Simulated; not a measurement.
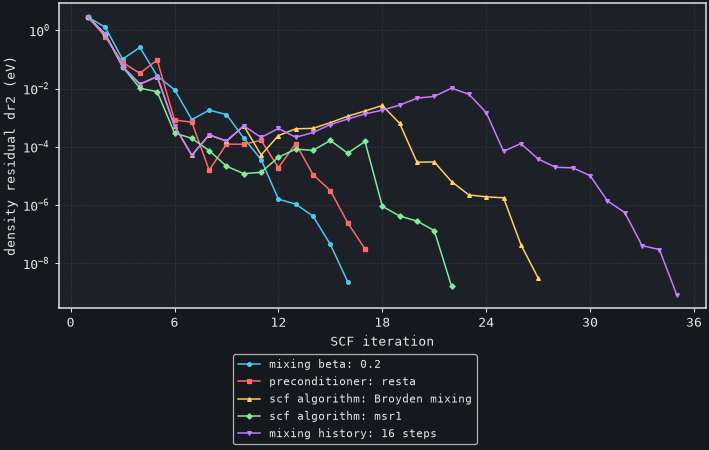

Convergence of one system under several settings.
- system: CoO (I4/mmm, 2 atoms in the cell)
- method: DFT PBE, scalar-relativistic, plane waves, PAW; cutoff 420 eV, 20×20×20 k-mesh, Gaussian smearing of 0.1 eV, collinear spins

> How did each run end?

“mixing beta: 0.2” converged in 16 iterations. “preconditioner: resta” converged in 17 iterations. “scf algorithm: msr1” converged in 22 iterations. “scf algorithm: Broyden mixing” converged in 27 iterations. “mixing history: 16 steps” converged in 35 iterations.

The converged runs agree in energy within 1 meV per atom.

Timing: 5 timed runs behind this (PBE single point; inputs of 2 atoms) took 39 to 62 s of wall time each (median 46 s), on one thread of Intel Xeon at 2.7 GHz. The hosts were shared, and the program was a development build.
